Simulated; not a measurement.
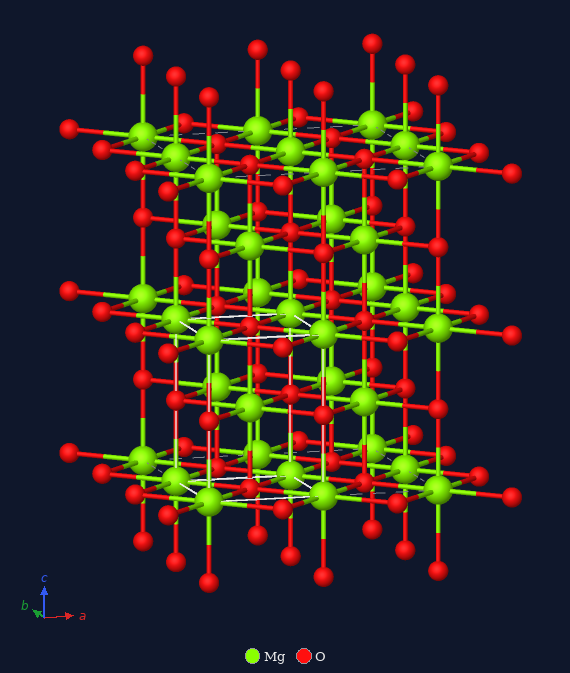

Ball-and-stick drawing of the structure, looking slightly off an axis. One conventional unit cell is drawn solid; the view covers 2×2×2 cells. Some atoms of the next cells are drawn as well. Cell: a = 3.129 Å, b = 3.129 Å, c = 4.320 Å, α = 90.00°, β = 90.00°, γ = 90.00°.

- It has the composition MgO.
- The lattice is body-centred tetragonal and the space group I4/mmm (No. 139).
- Content of the cell: 2 Mg, 2 O (Z = 2).
- Each Mg is bonded to six O in an octahedral arrangement at about 2.2 Å. O is coordinated by six Mg in an octahedral arrangement at about 2.2 Å.
- The bonds build a three-dimensional framework.

Starting structure: a measured structure from the Crystallography Open Database. The cell was then strained or its atoms displaced on purpose. It was the input of a calculation with the program.

At this level of theory the run's own cell isn't at rest (stretched, at -15 GPa), so its distances can differ from those at equilibrium, the more so the softer the solid.

Cost: the PBEsol single point behind this (2 atoms in its input) took 2.5 s of wall time on 2 threads of Intel Xeon at 2.5 GHz (Skylake/Cascade Lake), with a peak memory of 0.31 GiB. The host was shared, so the time is rough. The program was a development build.
